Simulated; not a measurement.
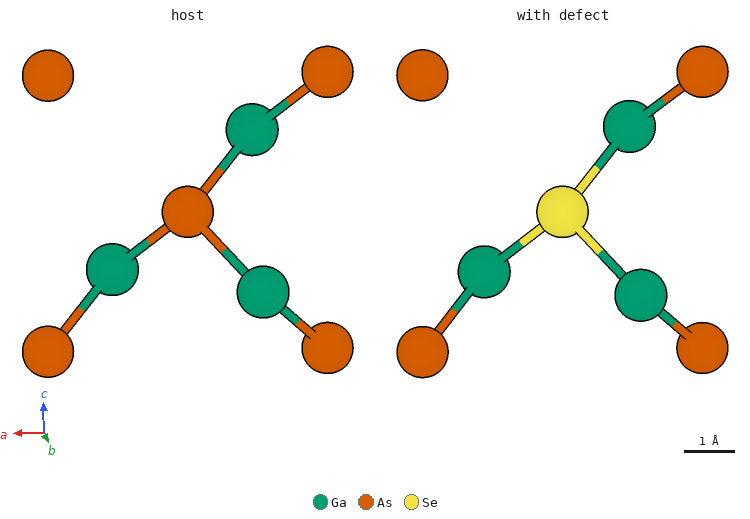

Left: perfect GaAs. Right: the same region with one point defect, after relaxing the atoms in a supercell of 32 sites. Style: ball-and-stick. Shown: the atoms within 4.6 Å of one point, in a slice 3.4 Å thick across the line of sight, from a free direction.

Computed with DFT PBEsol, scalar-relativistic, plane waves, PAW. Settings: plane-wave cutoff 420 eV; k-point mesh 3 × 3 × 3; occupations gaussian; smearing width 0.02 eV; no spin polarisation. The cell is small and the k-mesh coarse, so the numbers are rough. A uniform background neutralises the charged cell. The axes drawn are those of the host's conventional cell.

What kind of defect was made?

An arsenic atom is replaced by selenium.

The charge state of the cell is +1.

How does the lattice respond?

In the host the As atom has 4 Ga at 2.45 Å; the Se atom ends with 4 Ga at 2.55 Å. Of the host's atoms, a gallium atom moves furthest from its site, by 0.10 Å.

Wall times with 32 atoms in the input, where recorded: PBEsol single point, 45 s; PBEsol relaxation, 5.9 min. They ran on 4 threads of Intel Xeon Platinum 8259CL (Skylake/Cascade Lake). This isn't a like-for-like benchmark. The machines were shared, and the program was a development build.
